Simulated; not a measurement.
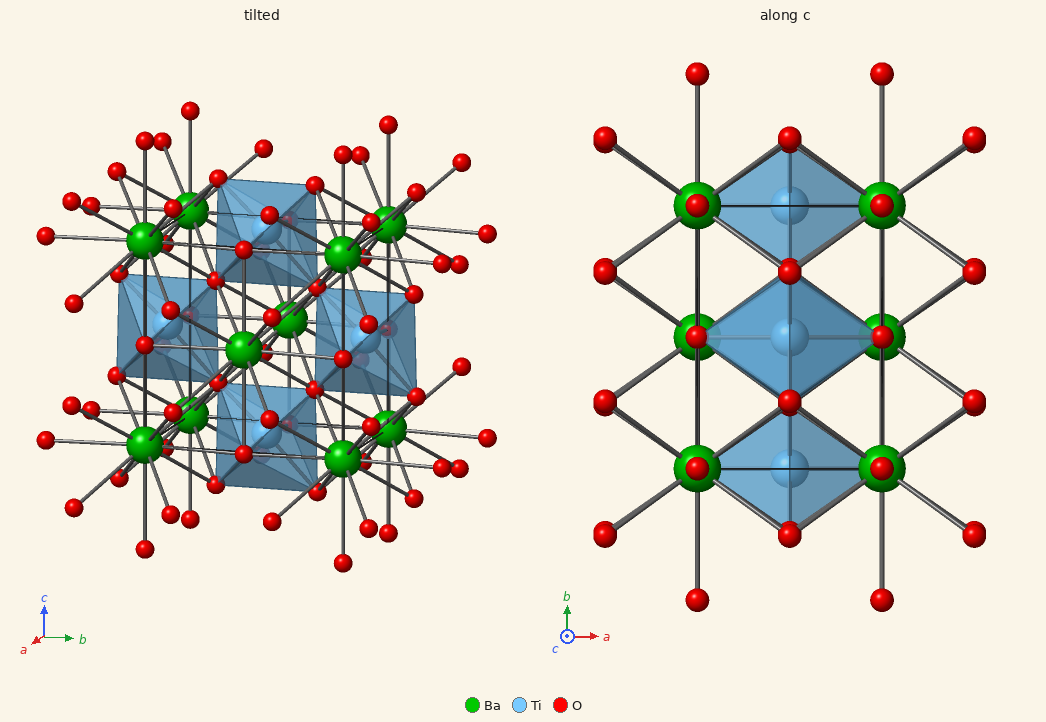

Polyhedral representation of a periodic structure, projected slightly off an axis and along the c axis. One conventional unit cell is framed, with atoms on its boundary repeated. Some neighbours outside the box are added. Cell: a = 3.93 Å, b = 5.60 Å, c = 5.62 Å, α = 90.00°, β = 90.00°, γ = 90.00°.

Shown is a structure as deposited in the Crystallography Open Database, scaled to 96.1 % of the listed volume, as it stood before any relaxation. A calculation with the program used it as input.

In words:

The material is BaTiO3. The atoms follow space group Amm2 (No. 38); the Bravais lattice is base-centred orthorhombic. One cell contains 2 Ba, 2 Ti, 6 O, 10 atoms in all. The polyhedra are TiO6 octahedra; they share corners. Each Ba atom is coordinated by twelve O in a cuboctahedral arrangement at about 2.7 to 2.9 Å. The Ti atoms are each bonded to six O in a distorted octahedral arrangement at about 1.9 to 2.1 Å. Each O has four Ba and two Ti in a distorted octahedral arrangement (about 2.7 to 2.9 Å to Ba, 1.9 to 2.1 Å to Ti). The bonds build a three-dimensional framework.

Theory: DFT, PAW plane waves, r2SCAN. Numerical settings: an energy cutoff of 500 eV, k-points about 0.23 Å⁻¹ apart, Fermi-Dirac smearing of 0.024 eV, no spin polarisation.

What is the electronic character?

A semiconductor at this level, with a gap of 2.46 eV on the k-mesh.

What charge does Bader's analysis assign to each element?

Ba +1.57 e; Ti +2.31 e; O -1.29 e.

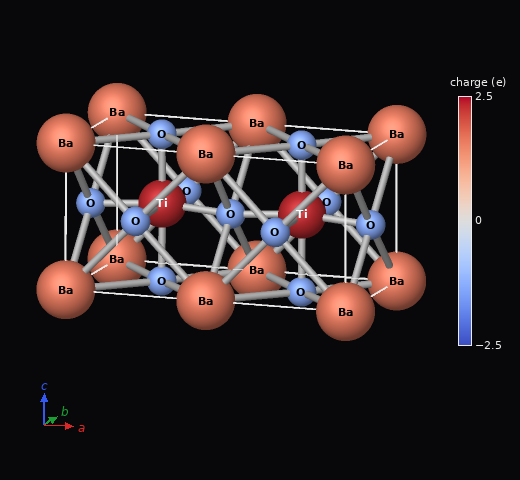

The atoms coloured by those charges. The run's cell of 10 atoms is drawn, so axes and origin can differ from the first picture.

Does this geometry sit at a stationary point of the energy?

No. The largest force is 0.28 eV/Å, on Ba. The pressure is 7.0 GPa, so the cell would expand.

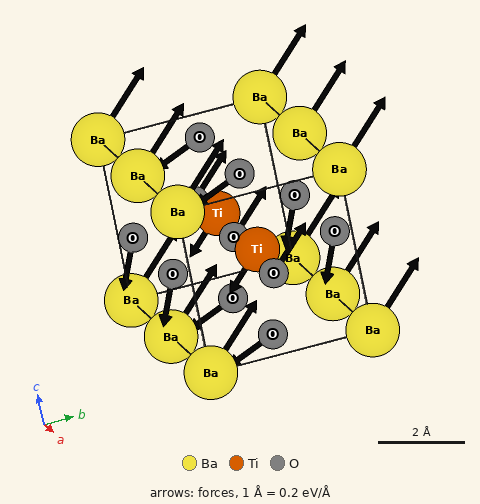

The forces as arrows. The run's cell of 10 atoms is drawn, so axes and origin can differ from the first picture.

Time and hardware: the run behind this (10 atoms in its input) took 2.9 min on one thread (processor not recorded). The program was a development build.
